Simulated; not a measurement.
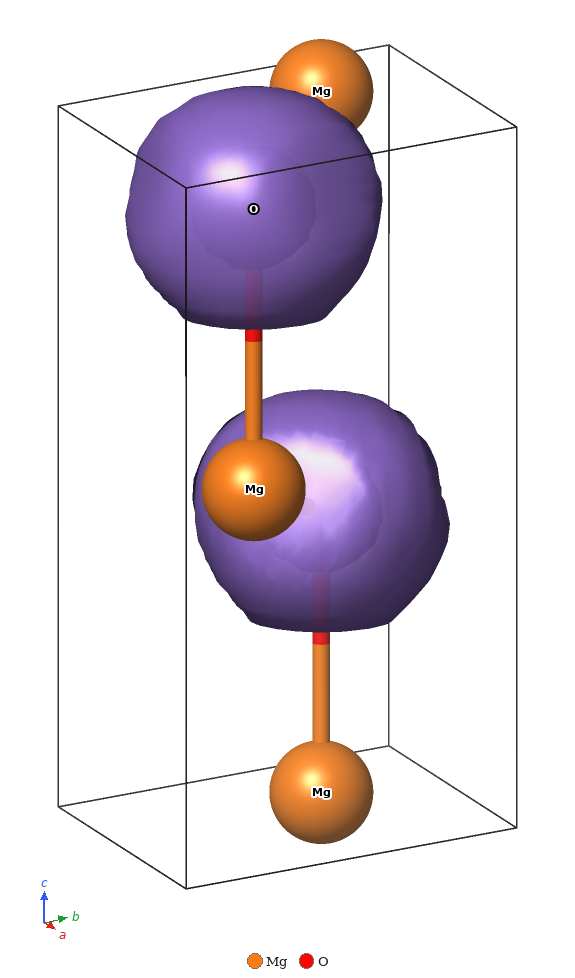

MgO. Isosurface of the electron localisation function at 0.75 (purple), seen slightly off an axis. Core shells and regions of very low density are left out. Sticks mark near contacts.

Space group P6₃mc; a cell that goes back to a database of computed crystals (as listed there, or changed since), not necessarily the ambient phase.

Theory: Kohn-Sham DFT of a periodic cell, HSE06 form with a typed share of exact exchange, built-in PAW.

Input

```
crystal:
  lattice:
    - [3.3077869865, 0.0, 0.0]
    - [-1.6538934933, 2.8646275606, 0.0]
    - [0.0, 0.0, 4.98288167]
  atoms:
    - { symbol: Mg, position: [0.6666666667, 0.3333333333, 0.50215974] }
    - { symbol: Mg, position: [0.3333333333, 0.6666666667, 0.00215974] }
    - { symbol: O, position: [0.6666666667, 0.3333333333, 0.90244026] }
    - { symbol: O, position: [0.3333333333, 0.6666666667, 0.40244026] }
hamiltonian:
  xc: { exchange: pbe, correlation: pbe, exx: { coeff: 0.25, omega: 0.3 } }
  pseudopotentials: { kind: paw }
kpoints:
  mp_grid: { grid: [5, 5, 3] }
scf:
  occupations: { method: fermi_dirac, width: 0.05 }
output:
  forces: true
  stress: true
  eigenvalues: true
  write_density: true
  write_potential: true
  elf: true
  volumetric_format: npy
```

Launched as:

```sh
dft run input.yaml --threads 2 --pin off --max-ram 5632MiB --backend cpu --events-out ev --progress --plain --runs-dir out
```

Below, planes, directions and counts refer to the conventional cell (a = 3.31 Å, b = 3.31 Å, c = 4.98 Å, α = 90.00°, β = 90.00°, γ = 120.00°).

Identify the bonds, lone pairs and shells in this picture.

The surface consists of two regions wrapped around O (the valence shell of each), counted in one cell of 4 atoms. Regions shared between cells count once.

Values along some short contacts:
Mg–O (1.97 Å): the ELF peaks at about 0.85 in the valence shell of O, 0.7 Å from its nucleus, and is about 0.35 at the midpoint (a closed-shell, largely ionic contact).

Run time: a run of the calculation behind this (4 atoms in its input) took 7.5 s (wall time) on 2 threads of Arm Neoverse V2, with a peak memory of 0.68 GiB. The host was shared, and the program was a development build.
